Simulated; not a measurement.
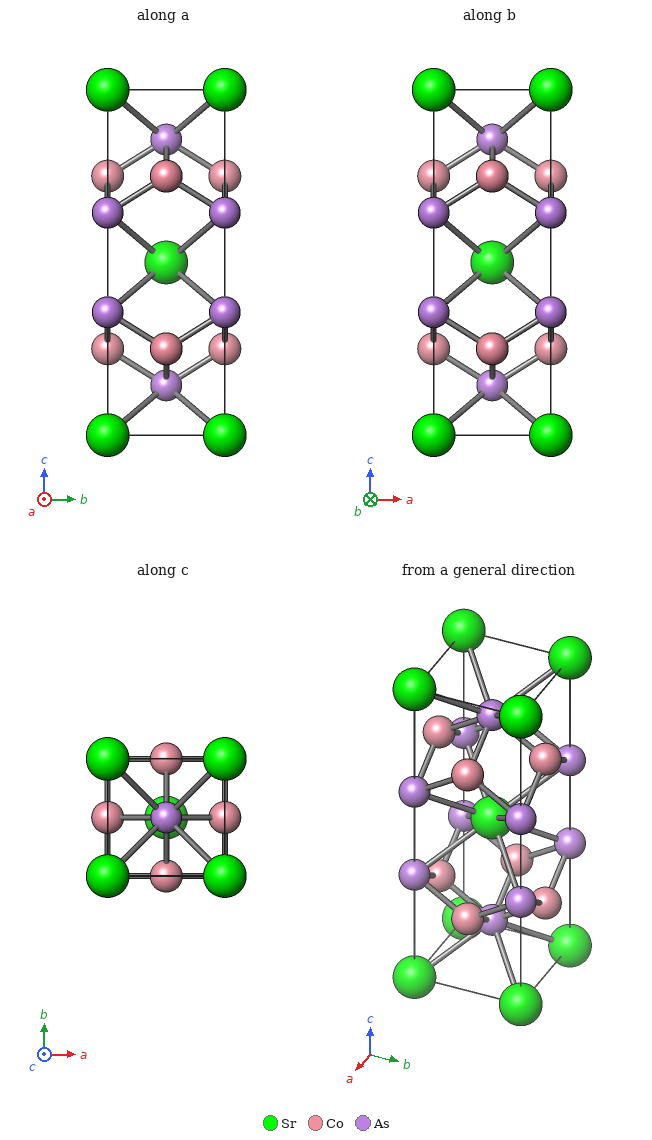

The figure gives a ball-and-stick picture of the atoms, viewed along the a axis, along the b axis, along the c axis and from a general direction. The lines enclose the conventional unit cell; boundary atoms appear with their images.

Treated as bonds: As–Co up to 2.89 Å, As–Sr up to 4.05 Å (cut-off distances).

> What composition does the cell have?

SrCo2As2. The cell holds 2 Sr, 4 Co, 4 As, counting shared atoms by their share.

> Give the crystal system and centring.

Body-centred tetragonal.

> What space-group symmetry does the structure have?

I4/mmm (No. 139), with Sr on 2a, Co on 4d and As on 4e.

> To which structure type does it belong?

ThCr₂Si₂ type.

It goes back to a structure listed in the Materials Project. This is the structure after a relaxation with DFT PBEsol, scalar-relativistic, plane waves, PAW.

Cost: a run of the PBEsol cell relaxation behind this (5 atoms in its input) needed 2.5 min of wall time on 2 threads of AMD EPYC 9R45 (Zen 5), with a peak memory of 1.2 GiB. The host was shared, so the time is rough. The program was a development build.
